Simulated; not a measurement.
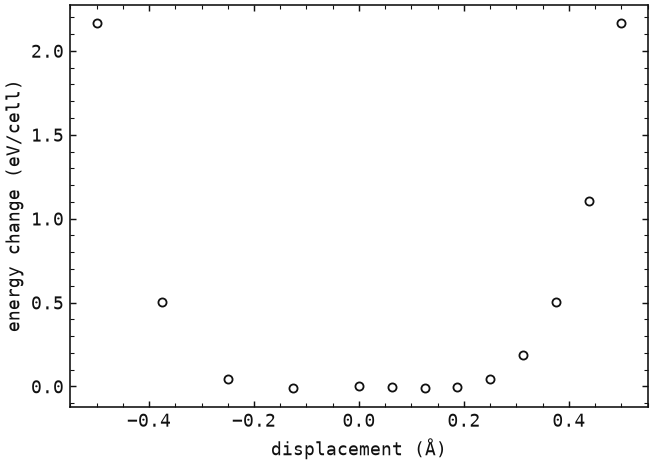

Plotted: energy change against displacement.

Method: all atoms of one element of a crystal moved along a line, all else fixed, by plane-wave density functional theory with PAW datasets, free energies less that of the undisturbed cell, pressure positive in compression; scalar-relativistic. Level: PBEsol, no spin polarisation.

**For which of these solids was it computed?**
A. NaHF₂, R-3m (No. 166), 12.0 Å³/atom, moved element H, direction [0.0, 0.0, 1.0]
B. CsGeBr₃, R3m (No. 160), 36.4 Å³/atom, moved element Ge, direction [0.0, 0.0, 1.0]
C. BaScO₂F, P4/mmm (No. 123), 14.9 Å³/atom, moved element Sc, direction [0.70711, 0.70711, 0.0]

A, NaHF₂: energy change from −0.01 eV/cell to 2.17 eV/cell. The others give: CsGeBr₃, energy change from 0.0000 eV/cell to 0.8793 eV/cell; BaScO₂F, energy change from 0.00 eV/cell to 1.19 eV/cell.

For BaScO₂F, limits of the calculation: reference crystal is not relaxed.

For CsGeBr₃, limits of the calculation: reference crystal is not relaxed.

For NaHF₂, limits of the calculation: odd k mesh can miss points on the zone edge; reference crystal is not relaxed.

Cost: 19 of the runs behind this (PBEsol single point; inputs of 4 to 5 atoms) took 3.9 to 15 s of wall time each (median 6 s), on one thread of Arm Neoverse V1 (where recorded). Some hosts were shared, so the times are rough. The program was a development build.
